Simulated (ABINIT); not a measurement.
## Single-point calculation of WS₂ (part 1 of 2)

- system: WS₂ (6 atoms in the cell)
- method: Kohn-Sham DFT of a periodic cell, PBE, JTH PAW PBE v2.0, no spin polarisation (ABINIT 10.8.3)

The structure derives from an entry of the Crystallography Open Database.

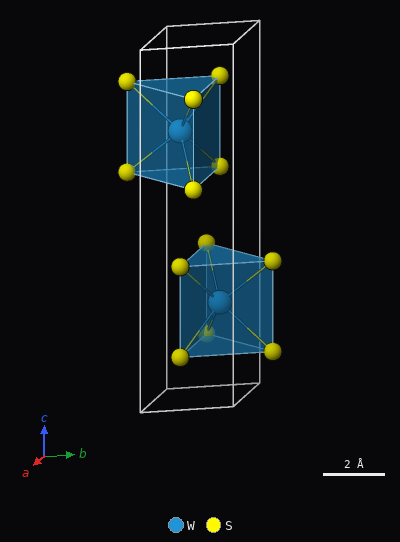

**Figure 1.** The structure (polyhedral view of the cell of the calculation, seen slightly off an axis; polyhedra are completed across the faces of the cell).

Summary

- outcome: converged
- space group (tolerance 0.01 Å): P6₃/mmc (194)
- electrons treated: 52
- free energy: −4885.5167 eV
- Fermi energy: 7.632 eV
- gap on the k-point mesh: 1.05 eV
- pressure: 2.32 GPa
- largest force (length of the vector): 0.153 eV/Å
- hardware: 1 thread of Arm Neoverse V1, 24 GiB of memory available, shared host

Remarks

Spin–orbit coupling is left out, which matters for W.

Input file
```
# Pseudopotentials
pp_dirpath "./"
pseudos "W.GGA_PBE-JTH.xml, S.GGA_PBE-JTH.xml"

# Structure
acell 6.0093290763 6.0093290763 23.6215765578
rprim
     1.0000000000     0.0000000000     0.0000000000
    -0.5000000000     0.8660254038     0.0000000000
     0.0000000000     0.0000000000     1.0000000000
ntypat 2
znucl 74 16
natom 6
typat 1 1 2 2 2 2
xred
     0.6666666667     0.3333333333     0.7500000000
     0.3333333333     0.6666666667     0.2500000000
     0.6666666667     0.3333333333     0.3750000000
     0.3333333333     0.6666666667     0.8750000000
     0.6666666667     0.3333333333     0.1250000000
     0.3333333333     0.6666666667     0.6250000000

# Plane-wave basis
ecut 20.0
pawecutdg 40.0

# k points
kptopt 1
ngkpt 6 6 2
nshiftk 1
shiftk 0.0 0.0 0.0

# Exchange and correlation
ixc 11

# Bands and occupations
nband 32
occopt 3
tsmear 0.05 eV

# SCF cycle
nstep 100
tolvrs 1.0e-9

# Output
iomode 3
prtwf 0
prtden 0
prteig 0
prtebands 0
enunit 1
prtvol 2
```

Launched with:
```bash
abinit run.abi > log 2>&1
```

Output
```
.Version 10.8.3 of ABINIT
 Symmetries : space group P6_3/m m c (#194); Bravais hP (primitive hexag.)
================================================================================
 Values of the parameters that define the memory need of the present run
     intxc =       0    ionmov =       0      iscf =      17    lmnmax =      18
     lnmax =       6     mgfft =      96  mpssoang =       3    mqgrid =    6726
     natom =       6  nloc_mem =       2    nspden =       1   nspinor =       1
    nsppol =       1      nsym =      24    n1xccc =       1    ntypat =       2
    occopt =       3   xclevel =       2
       mpw =        3198          nfft =       69984          nkpt =          14
 PAW method is used; the additional fine FFT grid is defined by:
   mgfftf=       144    nfftf =    186624
================================================================================
================================================================================

--------------------------------------------------------------------------------
------------- Echo of variables that govern the present computation ------------
--------------------------------------------------------------------------------
 -outvars: echo values of preprocessed input variables --------
            acell      6.0093290763E+00  6.0093290763E+00  2.3621576558E+01 Bohr
              amu      1.83850000E+02  3.20660000E+01
             ecut      2.00000000E+01 Hartree
           enunit           1
              ixc          11
         kptrlatt        6    0    0      0    6    0      0    0    2
          kptrlen      3.60559745E+01
            natom           6
            nband          32
            ngfft          27      27      96
          ngfftdg          36      36     144
             nkpt          14
            nstep         100
             nsym          24
           ntypat           2
           occopt           3
        pawecutdg      4.00000000E+01 Hartree
         pawxcdev           0
           prtden           0
        prtebands           0
           prteig           0
           prtvol           2
            prtwf           0
            rprim      1.0000000000E+00  0.0000000000E+00  0.0000000000E+00
                      -5.0000000000E-01  8.6602540380E-01  0.0000000000E+00
                       0.0000000000E+00  0.0000000000E+00  1.0000000000E+00
          spgroup         194
           tolvrs      1.00000000E-09
           tsmear      1.83746611E-03 Hartree
            typat      1  1  2  2  2  2
           useylm           1
           xangst      1.5899999989E+00  9.1798692740E-01  9.3749999936E+00
                      -1.9674838715E-16  1.8359738548E+00  3.1249999979E+00
                       1.5899999989E+00  9.1798692740E-01  4.6874999968E+00
                      -1.9674838715E-16  1.8359738548E+00  1.0937499993E+01
                       1.5899999989E+00  9.1798692740E-01  1.5624999989E+00
                      -1.9674838715E-16  1.8359738548E+00  7.8124999947E+00
            xcart      3.0046645381E+00  1.7347438800E+00  1.7716182418E+01
                      -3.7180056743E-16  3.4694877599E+00  5.9053941395E+00
                       3.0046645381E+00  1.7347438800E+00  8.8580912092E+00
                      -3.7180056743E-16  3.4694877599E+00  2.0668879488E+01
                       3.0046645381E+00  1.7347438800E+00  2.9526970697E+00
                      -3.7180056743E-16  3.4694877599E+00  1.4763485349E+01
             xred      6.6666666667E-01  3.3333333333E-01  7.5000000000E-01
                       3.3333333333E-01  6.6666666667E-01  2.5000000000E-01
                       6.6666666667E-01  3.3333333333E-01  3.7500000000E-01
                       3.3333333333E-01  6.6666666667E-01  8.7500000000E-01
                       6.6666666667E-01  3.3333333333E-01  1.2500000000E-01
                       3.3333333333E-01  6.6666666667E-01  6.2500000000E-01
            znucl       74.00000   16.00000

================================================================================

 chkinp: Checking input parameters for consistency.

================================================================================
== DATASET  1 ==================================================================

--- !DatasetInfo
iteration_state: {dtset: 1, }
dimensions: {natom: 6, nkpt: 14, mband: 32, nsppol: 1, nspinor: 1, nspden: 1, mpw: 3198, }
cutoff_energies: {ecut:  20.0, pawecutdg:  40.0, }
electrons: {nelect:   5.20000000E+01, charge:   0.00000000E+00, occopt:   3.00000000E+00, tsmear:   1.83746611E-03, }
meta: {optdriver: 0, ionmov: 0, optcell: 0, iscf: 17, paral_kgb: 0, }
...

 Exchange-correlation functional for the present dataset will be:
  GGA: Perdew-Burke-Ernzerhof functional - ixc=11
  J.P.Perdew, K.Burke, M.Ernzerhof, PRL 77, 3865 (1996)

 Real(R)+Recip(G) space primitive vectors, cartesian coordinates (Bohr,Bohr^-1):
 R(1)=  6.0093291  0.0000000  0.0000000  G(1)=  0.1664079  0.0960757  0.0000000
 R(2)= -3.0046645  5.2042316  0.0000000  G(2)=  0.0000000  0.1921513  0.0000000
 R(3)=  0.0000000  0.0000000 23.6215766  G(3)=  0.0000000  0.0000000  0.0423342
 Unit cell volume ucvol=  7.3873978E+02 bohr^3
 Angles (23,13,12)=  9.00000000E+01  9.00000000E+01  1.20000000E+02 degrees

 Coarse grid specifications (used for wave-functions):

 getcut: wavevector=  0.0000  0.0000  0.0000  ngfft=  27  27  96
         ecut(hartree)=     20.000   => boxcut(ratio)=   2.01875

 Fine grid specifications (used for densities):

 getcut: wavevector=  0.0000  0.0000  0.0000  ngfft=  36  36 144
         ecut(hartree)=     40.000   => boxcut(ratio)=   2.10417

--- Pseudopotential description ------------------------------------------------
- pspini: atom type   1  psp file is ./W.GGA_PBE-JTH.xml
 Pseudopotential format is: paw10
 basis_size (lnmax)=  6 (lmn_size= 18), orbitals=   0   0   1   1   2   2
 Spheres core radius: rc_sph= 2.41188978
 Shapefunction is BESSEL type: shapef(r,l)=aa(1,l)*jl(q(1,l)*r)+aa(2,l)*jl(q(2,l)*r)
 Radius for shape functions =  2.10354610
 Compensation charge density is not taken into account in XC energy/potential

- pspini: atom type   2  psp file is ./S.GGA_PBE-JTH.xml
 Pseudopotential format is: paw10
 basis_size (lnmax)=  4 (lmn_size=  8), orbitals=   0   0   1   1
 Spheres core radius: rc_sph= 1.90380259
 Shapefunction is SIN type: shapef(r)=[sin(pi*r/rshp)/(pi*r/rshp)]**2
 Radius for shape functions =  1.40128485
 Compensation charge density is not taken into account in XC energy/potential

   5.56838800E+03                                ecore*ucvol(ha*bohr**3)
--------------------------------------------------------------------------------

================================================================================

--- !BeginCycle
iteration_state: {dtset: 1, }
solver: {iscf: 17, nstep: 100, nline: 4, wfoptalg: 10, }
tolerances: {tolvrs: 1.00E-09, }
...

     iter   Etot(hartree)      deltaE(h)  residm     nres2
 ETOT  1  -176.67287918841    -1.767E+02 1.634E+00 3.818E+00
 ETOT  2  -179.58018121290    -2.907E+00 1.666E-02 1.122E+01
 ETOT  3  -179.55313462283     2.705E-02 2.233E-02 4.030E+00
 ETOT  4  -179.53852183519     1.461E-02 4.571E-03 1.901E-01
 ETOT  5  -179.53959692097    -1.075E-03 2.222E-03 1.005E-01
 ETOT  6  -179.53938123801     2.157E-04 1.712E-03 5.591E-03
 ETOT  7  -179.53941738196    -3.614E-05 1.058E-03 8.504E-04
 ETOT  8  -179.53942398349    -6.602E-06 6.059E-04 1.864E-04
 ETOT  9  -179.53942604869    -2.065E-06 4.453E-04 1.442E-05
 ETOT 10  -179.53942604997    -1.285E-09 3.742E-04 1.474E-06
 ETOT 11  -179.53942608406    -3.409E-08 2.779E-04 9.007E-08
 ETOT 12  -179.53942608460    -5.437E-10 2.241E-04 7.141E-09
 ETOT 13  -179.53942608468    -7.233E-11 1.687E-04 9.732E-10

 At SCF step   13       nres2   =  9.73E-10 < tolvrs=  1.00E-09 =>converged.

 Cartesian components of stress tensor (hartree/bohr^3)
  sigma(1 1)= -5.84707986E-05  sigma(3 2)=  0.00000000E+00
  sigma(2 2)= -5.84707989E-05  sigma(3 1)=  0.00000000E+00
  sigma(3 3)= -1.19859688E-04  sigma(2 1)=  0.00000000E+00

--- !ResultsGS
iteration_state: {dtset: 1, }
comment   : Summary of ground state results
lattice_vectors:
- [  6.0093291,   0.0000000,   0.0000000, ]
- [ -3.0046645,   5.2042316,   0.0000000, ]
- [  0.0000000,   0.0000000,  23.6215766, ]
lattice_lengths: [   6.00933,    6.00933,   23.62158, ]
lattice_angles: [ 90.000,  90.000, 120.000, ] # degrees, (23, 13, 12)
lattice_volume:   7.3873978E+02
convergence: {deltae: -7.233E-11, res2:  9.732E-10, residm:  1.687E-04, diffor: null, }
etotal    :  -1.79539426E+02
entropy   :   0.00000000E+00
fermie    :   2.80467863E-01
cartesian_stress_tensor: # hartree/bohr^3
- [ -5.84707986E-05,   0.00000000E+00,   0.00000000E+00, ]
- [  0.00000000E+00,  -5.84707989E-05,   0.00000000E+00, ]
- [  0.00000000E+00,   0.00000000E+00,  -1.19859688E-04, ]
pressure_GPa:   2.3223E+00
xred      :
- [  6.6667E-01,   3.3333E-01,   7.5000E-01,  W]
- [  3.3333E-01,   6.6667E-01,   2.5000E-01,  W]
- [  6.6667E-01,   3.3333E-01,   3.7500E-01,  S]
- [  3.3333E-01,   6.6667E-01,   8.7500E-01,  S]
- [  6.6667E-01,   3.3333E-01,   1.2500E-01,  S]
- [  3.3333E-01,   6.6667E-01,   6.2500E-01,  S]
cartesian_forces: # hartree/bohr
- [  4.63013429E-28,   2.50074417E-28,  -8.90554056E-32, ]
- [ -4.33141595E-28,  -2.67320928E-28,  -0.00000000E+00, ]
- [  1.49359171E-29,  -2.15581394E-28,   2.97353520E-03, ]
- [ -2.98718342E-28,  -3.44930230E-29,   2.97353520E-03, ]
- [ -2.98718342E-29,   1.20725580E-28,  -2.97353520E-03, ]
- [  2.83782424E-28,   1.46595348E-28,  -2.97353520E-03, ]
force_length_stats: {min:   5.08991277E-28, max:   2.97353520E-03, mean:   1.98235680E-03, }
...

 Integrated electronic density in atomic spheres:
 ------------------------------------------------
 Atom  Sphere_radius  Integrated_density
    1        2.41189         11.73209787
    2        2.41189         11.73209787
    3        1.90380          3.63080592
    4        1.90380          3.63080592
    5        1.90380          3.63080592
    6        1.90380          3.63080592

================================================================================

 ----iterations are completed or convergence reached----
```
